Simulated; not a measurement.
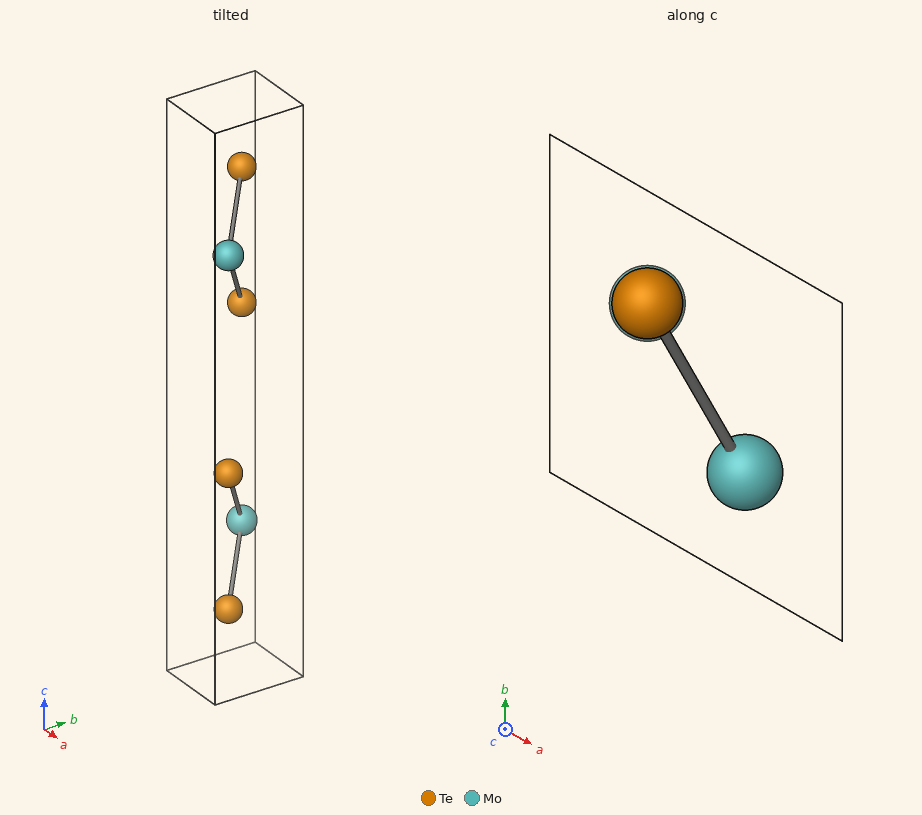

This ball-and-stick model is shown slightly off an axis and along the c axis. The box is the conventional unit cell; atoms on or close to its faces, edges and corners are drawn wherever they repeat. Cell: a = 3.56 Å, b = 3.56 Å, c = 15.21 Å, α = 90.00°, β = 90.00°, γ = 120.00°.

The model was built from a structure as deposited in the Crystallography Open Database. Earlier steps of the study may have refined or changed the cell and positions. The program was used for an electronic-structure calculation on it.

### Explain the picture.

Formula: Te2Mo. The structure has P6_3/mmc (No. 194) symmetry and a primitive hexagonal lattice. The prototype is 2H molybdenite (MoS₂) type. The cell comprises 2 formula units: 4 Te, 2 Mo. Te is linked to three Mo in a trigonal pyramidal arrangement at about 2.7 Å. Each Mo atom is coordinated by six Te in a trigonal prismatic arrangement at about 2.7 Å. The contacts within bonding distance build Te2Mo layers parallel to (001).

All computed values are from DFT PBE, scalar-relativistic, plane waves, PAW. Settings: wavefunction cutoff 420 eV, a 12×12×2 mesh of k-points, Gaussian smearing of 0.02 eV, no spin polarisation.

### Predict the gap.

A semiconductor at this level, with a gap of 0.95 eV, indirect.

### Give the Bader charge of each element.

Te -0.31 e; Mo +0.61 e.

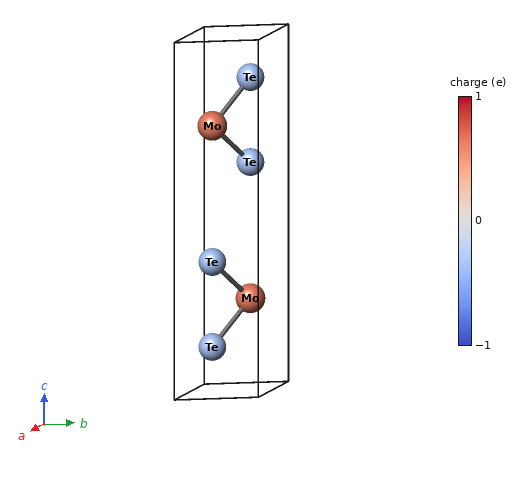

The atoms coloured by those charges. The run's cell of 6 atoms is drawn.

### Is the structure in equilibrium?

Yes. All forces vanish to within 0.01 eV/Å. The pressure is 0.0 GPa, close to zero.

A run of the PBE single point behind this (6 atoms in its input) took 2.1 min of wall time on one thread of Arm Neoverse V1, with a peak memory of 0.9 GiB. The command was `dft run input.yaml --threads 1 --pin off --max-ram 2560MiB --backend cpu --events-out ev --progress --plain --runs-dir out`. The host was shared with other jobs. The program was a development build.
